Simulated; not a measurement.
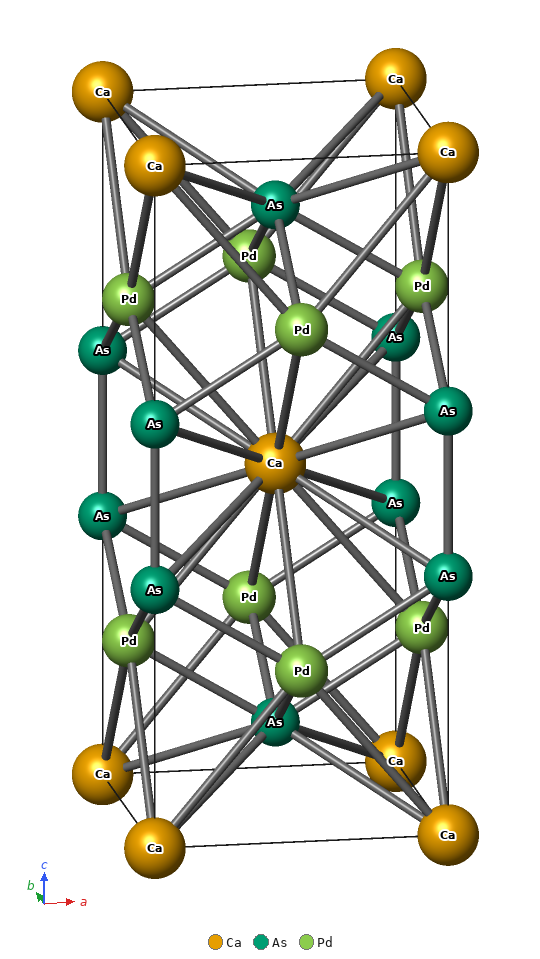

The crystal in a ball-and-stick representation, seen slightly off an axis. The lines enclose the conventional unit cell; boundary atoms appear with their images. Cell: a = 4.28 Å, b = 4.28 Å, c = 10.13 Å, α = 90.00°, β = 90.00°, γ = 90.00°.

Starting structure: a structure listed in the Materials Project. Earlier steps of the study, as a rule a relaxation of our own, may have changed the cell and positions, so they can lie some per cent off the listed ones. A calculation with the program used it as input.

Describe the arrangement of the atoms.

Answer. The structure is one of CaAs2Pd2. Space group I4/mmm (No. 139), lattice body-centred tetragonal. Type of structure: ThCr₂Si₂ type. Atoms per cell: 10 (2 Ca, 4 As, 4 Pd).

Results below were computed with an electronic-structure code, DFT PBEsol, scalar-relativistic, plane waves, PAW; the settings were a cutoff energy of 420 eV, k-points about 0.17 Å⁻¹ apart, Gaussian smearing of 0.1 eV, no spin polarisation.

Does it come out as a metal, or with a gap?

Answer. No gap: in this calculation bands cross the Fermi level.

How charged are the atoms, by the Bader scheme?

Answer. Ca +1.38 e; As -0.30 e; Pd -0.39 e.

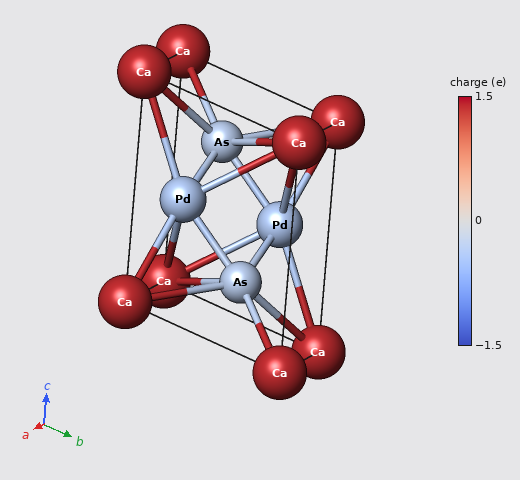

The atoms coloured by those charges. The run's cell of 5 atoms is drawn in a reduced setting, so axes and origin can differ from the first picture.

Can this geometry be taken as optimised?

Answer. Yes. All forces vanish to within 0.01 eV/Å. The pressure is 0.0 GPa, close to zero.

Cost: a run of the PBEsol single point behind this (5 atoms in its input) took 1.7 min on 2 threads of Arm Neoverse V1, with a peak memory of 1.3 GiB. Command: `dft run input.yaml --threads 2 --pin off --max-ram 5120MiB --backend cpu --events-out ev --progress --plain --runs-dir out`. The host was shared with other jobs. The program was a development build.
